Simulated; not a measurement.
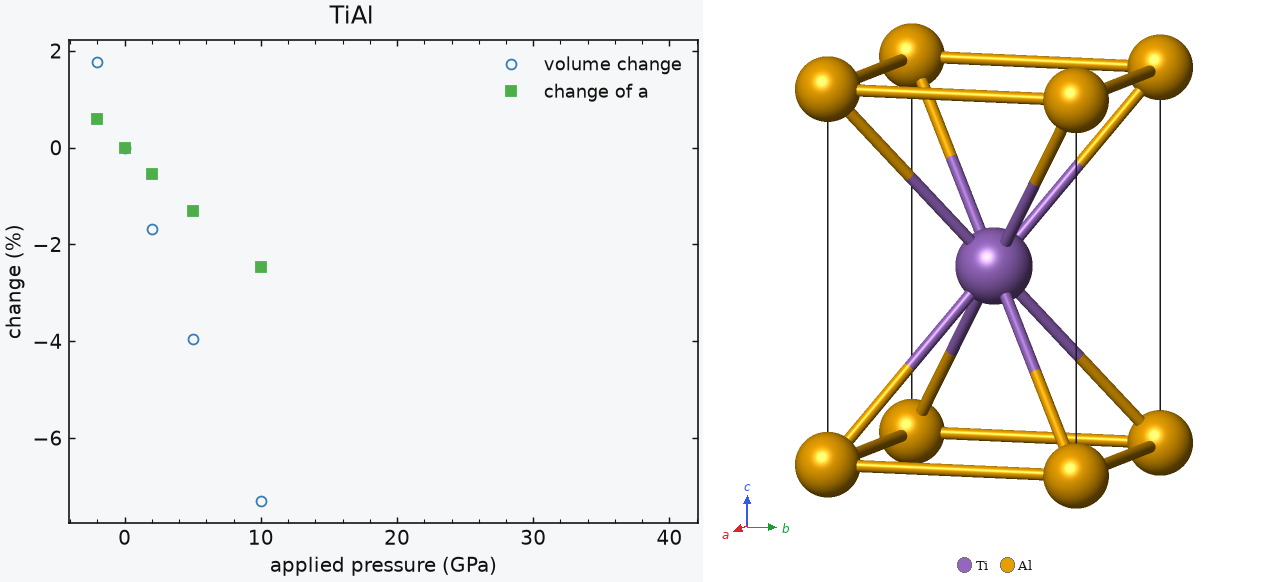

Plotted: volume change and change of a against applied pressure for TiAl, space group P4/mmm (No. 123). The conventional cell is drawn beside the plot.

The given structure:
```cif
data_structure
_symmetry_space_group_name_H-M 'P 1'
_symmetry_Int_Tables_number 1
_cell_length_a 2.8216
_cell_length_b 2.8216
_cell_length_c 4.0783
_cell_angle_alpha 90.000
_cell_angle_beta 90.000
_cell_angle_gamma 90.000
_cell_volume 32.47
loop_
_atom_site_label
_atom_site_type_symbol
_atom_site_fract_x
_atom_site_fract_y
_atom_site_fract_z
_atom_site_occupancy
Ti1 Ti 0.50000 0.50000 0.50000 1
Al1 Al 0.00000 0.00000 0.00000 1
```

Method: volume, enthalpy and cell of a crystal along a series of hydrostatic pressures at zero temperature, keeping its symmetry; changes are against the given cell; the k mesh follows the cell and the gap; plane waves with PAW datasets, Γ-centred k mesh. Level: PBE, no spin polarisation.

- wave cutoff: 420 eV
- occupations: Gaussian
- k mesh at zero pressure: 14×14×10
- smearing width at zero pressure: 0.1 eV

The change of b equals the change of a.

The points at applied pressure 20 GPa and 40 GPa are left out of the plot. What values does the calculation give there?

```tsv
applied pressure (GPa)	volume change (%)	change of a (%)
20	-12.67	-4.33
40	-20.39	-7.06
```

Run times: 7 timed runs behind this (inputs of 2 atoms) needed 11 to 34 s of wall time each (median 16 s), on one thread of Intel Xeon 6975P-C (Granite Rapids) or Intel Xeon at 2.7 GHz. For example: PBE cell relaxation, 11 s. Launch command: `dft run input.yaml --threads 1 --pin off --max-ram 2560MiB --backend cpu --events-out ev --progress --plain --runs-dir out`. The hosts were shared, so the times are rough. The program was a development build.
